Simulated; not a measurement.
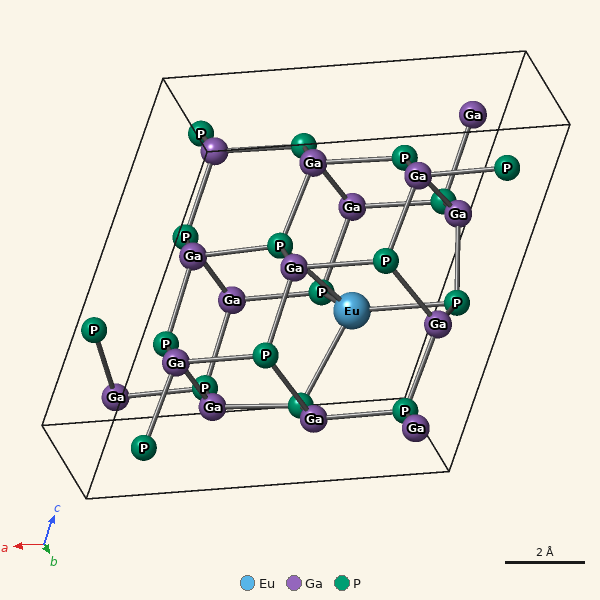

An orthographic ball-and-stick view of the structure, from a general direction. The lines enclose the supercell; boundary atoms appear with their images. The host is GaP, in a cell of 32 sites, and the cell is neutral.

> How does this supercell depart from the perfect host?

Europium on a gallium site (a substitutional impurity). It is bonded to four P in a distorted tetrahedral arrangement at about 2.8 Å.

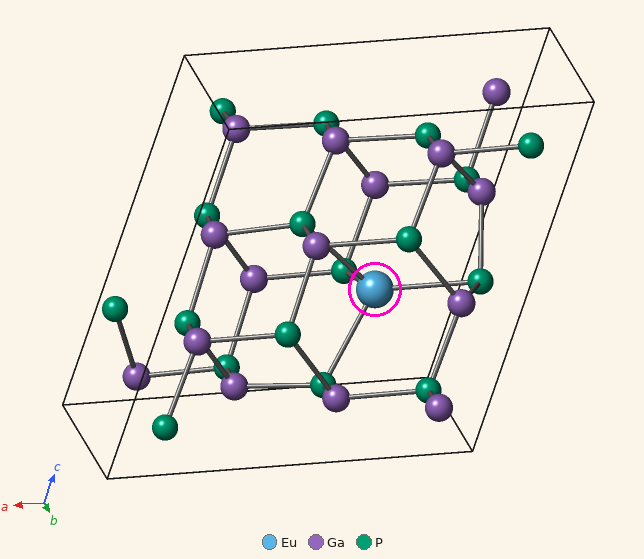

The same cell with a ring at the defect's site.

The atoms were relaxed in the host's cell with DFT PBE+U, scalar-relativistic, plane waves, PAW.

Cost: the PBE+U relaxation behind this (32 atoms in its input) took 9 min of wall time on 8 threads of Intel Xeon at 2.5 GHz (Skylake/Cascade Lake), with a peak memory of 4.4 GiB. The machine was shared, and the program was a development build.
